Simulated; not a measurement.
Read the following structure.

```yaml
crystal:
  lattice:
    - [6.81040, 0.00000, 0.00000]
    - [0.00000, 6.81040, 0.00000]
    - [0.00000, 0.00000, 4.35853]
  atoms:
    - { symbol: Ca, position: [0.00000, 0.00000, 0.00000] }
    - { symbol: Ca, position: [0.50000, 0.50000, 0.50000] }
    - { symbol: Br, position: [0.80189, 0.19811, 0.50000] }
    - { symbol: Br, position: [0.69811, 0.69811, 0.00000] }
    - { symbol: Br, position: [0.30189, 0.30189, 0.00000] }
    - { symbol: Br, position: [0.19811, 0.80189, 0.50000] }
```

> Give a crystallographic description of this input.

The compound is CaBr$_{2}$. The structure has P4_2/mnm (No. 136) symmetry and a primitive tetragonal lattice. Its structure type: rutile. Content of the cell: 2 Ca, 4 Br (Z = 2). Around each Ca lie six Br in an octahedral arrangement at 2.90 to 2.91 Å. Br is coordinated by three Ca at 2.90 to 2.91 Å. The bonds build a three-dimensional framework.

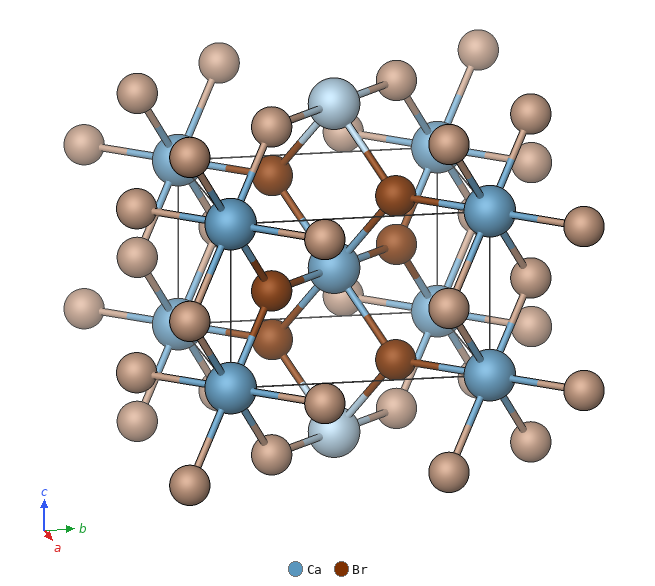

Crystal structure, ball-and-stick style, seen slightly off an axis. The outline marks the conventional unit cell. Every bond is drawn to its end, so some atoms lie outside the box, in fainter colours.

Its origin is a structure listed in the Materials Project. Earlier steps of the study may have refined or changed the cell and positions. An electronic-structure calculation with the program was run on it.

Cost: the PBEsol single point behind this (6 atoms in its input) took 11 s on 4 threads of Intel Xeon at 2.5 GHz (Skylake/Cascade Lake), with a peak memory of 0.52 GiB. The command was `dft run input.yaml --threads 4 --pin off --max-ram 4608MiB --backend cpu --events-out ev --progress --plain --runs-dir out`. The host was shared with other jobs. The program was a development build.
